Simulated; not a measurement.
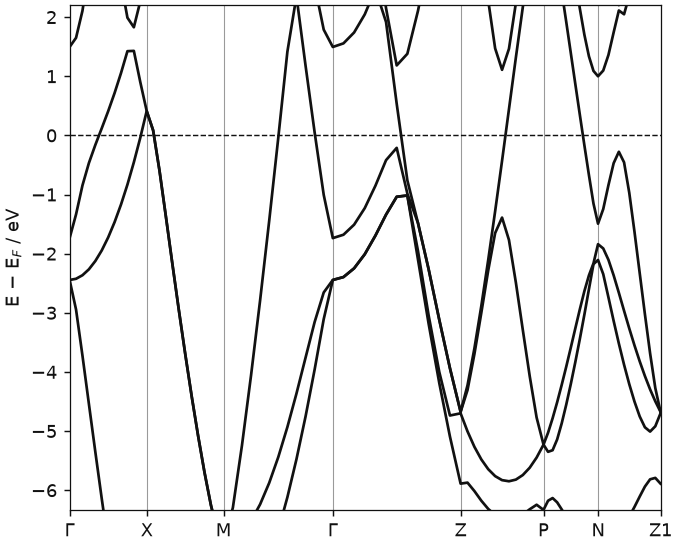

Band structure. Energies are counted from the Fermi level. The path runs straight from each named point to the next.

> Which Bravais lattice do the labels of the path belong to?

A body-centred tetragonal lattice: the path Γ–X–M–Γ–Z–P–N–Z1 runs through the special points of its Brillouin zone.

Calculation on Si, space group I4_1/amd (No. 141), 2 atoms in the primitive cell; a = 4.743 Å, c = 2.659 Å (tetragonal axes).

Method: PBEsol, all-electron LAPW, no spin polarisation, no spin-orbit coupling, 11×11×11 k mesh, Fermi-Dirac smearing of 0.05 eV.

> Metal, semiconductor or insulator?

A metal: bands cross the Fermi level along this path.

This isn't the form of Si at room conditions, which is diamond. Bands are joined in order of energy, so crossings between the computed points show as kinks or gaps. In reduced coordinates of the cell that was run, X is (0, 0, 0.5), M is (−0.5, 0.5, 0.5), Z is (0.329, 0.329, −0.329), P is (0.25, 0.25, 0.25), N is (0, 0.5, 0) and Z1 is (−0.329, 0.671, 0.329).

The PBEsol band structure behind this (2 atoms in its input) took 8.5 s of wall time on one thread of Intel Xeon Platinum 8488C (Sapphire Rapids), with a peak memory of 0.33 GiB. The host was shared, and the program was a development build.
